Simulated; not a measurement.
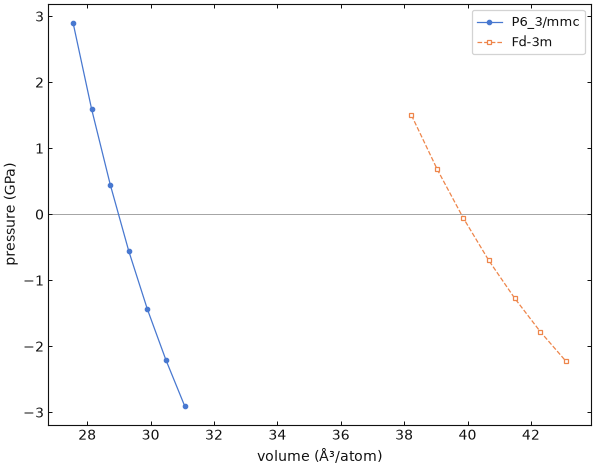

Pressure against volume, with one curve for each structure, for Pb.

Settings that differ: P6_3/mmc: k mesh 9×9×5; Fd-3m: k mesh 7×7×7.

The fitted equilibrium volumes, smallest first, are P6_3/mmc 28.978, Fd-3m 39.796 Å³/atom. The fitted bulk moduli, smallest first, are Fd-3m 33.8, P6_3/mmc 50.1 GPa. For P6_3/mmc, the pressure falls from 2.90 GPa at volume 27.55 Å³/atom to −2.90 GPa at 31.07 Å³/atom, and changes sign near 28.99 Å³/atom. For Fd-3m, the pressure falls from 1.50 GPa at volume 38.23 Å³/atom to −2.23 GPa at 43.11 Å³/atom, and changes sign near 39.80 Å³/atom.

Computed with an electronic-structure code: all-electron LAPW DFT, no spin polarisation; energies at scaled volumes of the given cell, shape and fractions fixed, counted from the fit's minimum, third-order Birch-Murnaghan fit. Level: LDA.

occupations Fermi–Dirac; smearing width 0.05 eV; potentials all electron LAPW, scalar relativistic.

Keep in mind: spin-orbit coupling left out, heavy elements; the atomic fractions, and in a volume scan the shape, are frozen while scaling, which makes layered, chain and framework solids too stiff.

Of two timed runs behind this (LDA equation of state; inputs of 2 atoms), the shorter took 90 s of wall time and the longer 4.3 min, on one thread of Arm Neoverse V1 or Intel Xeon at 2.5 GHz (Skylake/Cascade Lake). The hosts were shared with other jobs. The program was a development build.
